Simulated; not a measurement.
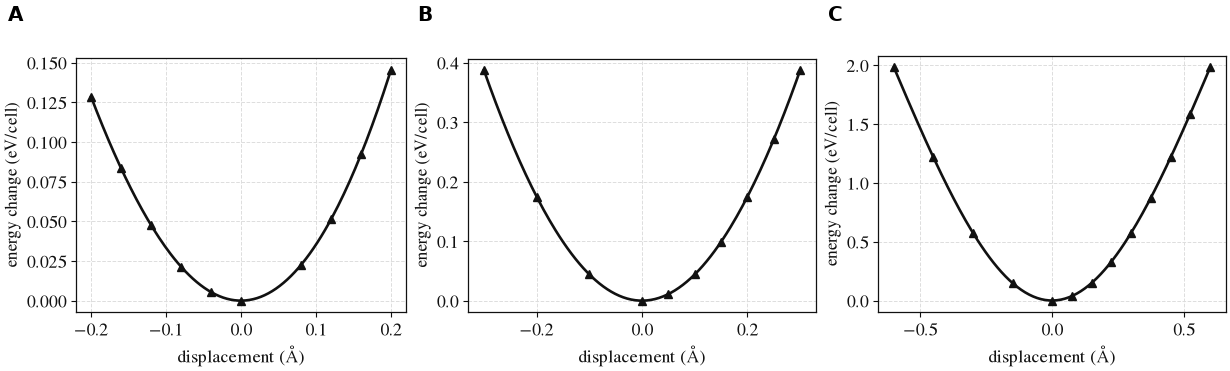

Each panel shows the energy change against displacement for one of these solids: AlGaN₂, P-4m2 (No. 115), 10.9 Å³/atom, direction [0.70711, 0.70711, 0.0], moved atom 2; Ta, Fm-3m (No. 225), 18.8 Å³/atom, direction [-0.70711, -0.70711, 0.0], moved atom 1; Te₂Mo, P-6m2 (No. 187), 64.1 Å³/atom, direction [0.70711, 0.70711, 0.0], moved atom 1.

Computed with an electronic-structure code: one atom of a crystal moved along a line, all else fixed, by plane-wave density functional theory with PAW datasets, free energies less that of the undisturbed cell, pressure positive in compression; scalar-relativistic. Level: r2SCAN, no spin polarisation.

Question: Match the panels to the solids.

Answer: A is Te₂Mo (energy change from 0.0000 eV/cell to 0.1454 eV/cell); B is Ta (energy change from 0.0000 eV/cell to 0.3872 eV/cell); C is AlGaN₂ (energy change from 0.00 eV/cell to 1.98 eV/cell).

For AlGaN₂, limits of the calculation: reference crystal is not relaxed.

For Ta, limits of the calculation: reference crystal is not relaxed.

For Te₂Mo, limits of the calculation: reference crystal is not relaxed.

Run times: 26 of the runs behind this (r2SCAN single point; inputs of 3 to 8 atoms) took 4.9 to 73 s of wall time each (median 44 s), on 1 to 2 threads of various AMD EPYC, Arm Neoverse and Intel Xeon processors. The hosts were shared with other jobs. The program was a development build.
